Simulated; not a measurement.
**TiO2: density, localisation and related maps**

The calculation's input:

```
crystal:
  lattice:
    - [-3.7992225376, 0.0, 0.0]
    - [0.0, -3.7992225376, 0.0]
    - [0.0, -0.3799222538, 9.6968968543]
  atoms:
    - { symbol: Ti, position: [0.0, 0.9375, 0.625] }
    - { symbol: Ti, position: [0.5, 0.4875, 0.125] }
    - { symbol: Ti, position: [0.5, -0.0375, 0.375] }
    - { symbol: Ti, position: [0.0, 0.4125, 0.875] }
    - { symbol: O, position: [0.0, -0.0831506726, 0.831506726] }
    - { symbol: O, position: [0.5, 0.4668493274, 0.331506726] }
    - { symbol: O, position: [0.5, -0.0581506726, 0.581506726] }
    - { symbol: O, position: [0.0, 0.4918493274, 0.081506726] }
    - { symbol: O, position: [0.5, -0.0168493274, 0.168493274] }
    - { symbol: O, position: [0.0, 0.4331506726, 0.668493274] }
    - { symbol: O, position: [0.0, -0.0418493274, 0.418493274] }
    - { symbol: O, position: [0.5, 0.4081506726, 0.918493274] }
basis:
  ecutwfc: 420
kpoints:
  mp_grid: { grid: [7, 7, 3] }
hamiltonian:
  xc: pbe
scf:
  occupations: { method: gaussian, width: 0.05 }
output:
  forces: true
  stress: true
  eigenvalues: true
  write_density: true
  write_potential: true
  elf: true
  volumetric_format: npy
```

Run with:

```sh
dft run input.yaml --threads 2 --pin off --max-ram 5120MiB --backend cpu --events-out ev --progress --plain --runs-dir out
```

Below, planes, directions and counts refer to the conventional cell (a = 3.80 Å, b = 3.80 Å, c = 9.70 Å, α = 90.00°, β = 92.24°, γ = 90.00°).

Space group P2₁/m; computed without spin polarisation.

Computed with DFT PBE, scalar-relativistic, plane waves, PAW.

In a PAW calculation such maps are meaningful between the atoms, not at the nuclei.

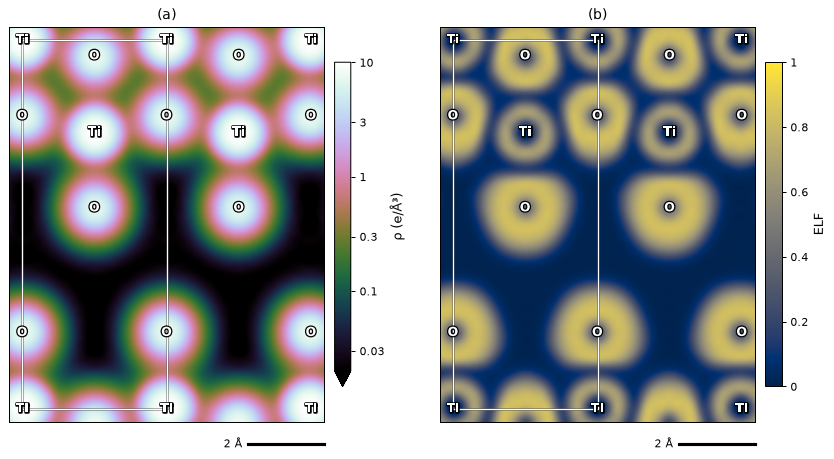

Figure 1. (a) valence pseudo-density; (b) ELF on the (100) plane of the conventional cell.

Describe what can be read from this map.

- Atoms in the plane: Ti and O.
- Ti–O (1.95 Å): ρ at the midpoint is about 0.72 e/Å³; the ELF peaks at about 0.85 in the valence shell of O, 0.6 Å from its nucleus, and is about 0.20 at the midpoint; no localised pair shows between them.
- Ti–O (2.00 Å): ρ at the midpoint is about 0.64 e/Å³; the ELF peaks at about 0.85 in the valence shell of O, 0.6 Å from its nucleus, and is about 0.20 at the midpoint: no localised pair shows between them.
- Between the atoms the lowest density in this plane is 0.02 e/Å³.
- The features right at Ti lie inside the PAW spheres, where the map follows smoothed inner orbitals and isn't to be read closely.

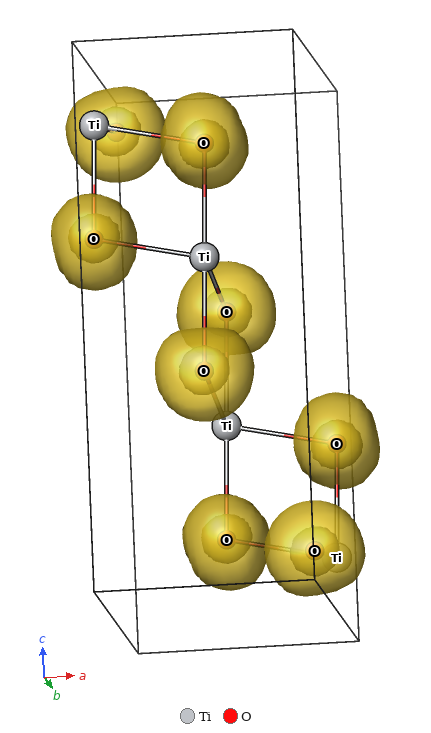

Figure 2. Isosurface of the electron localisation function at 0.75 (yellow), seen at an oblique angle. Core shells and regions of very low density are left out. Sticks mark near contacts.

What do the ELF domains correspond to?

The ELF exceeds this value in eight regions wrapped around O (the valence shell of each), counted in one cell of 12 atoms. Any copies at cell faces, edges or corners count once.

Does the calculation give a band gap?

It is gapped, with a Kohn–Sham gap of 2.1 eV at the computed k-points, an upper bound to the gap of this method.

Cost: a run of the PBE single point behind this (12 atoms in its input) needed 15 s on 2 threads of Arm Neoverse V2, with a peak memory of 0.58 GiB. The host was shared, and the program was a development build.
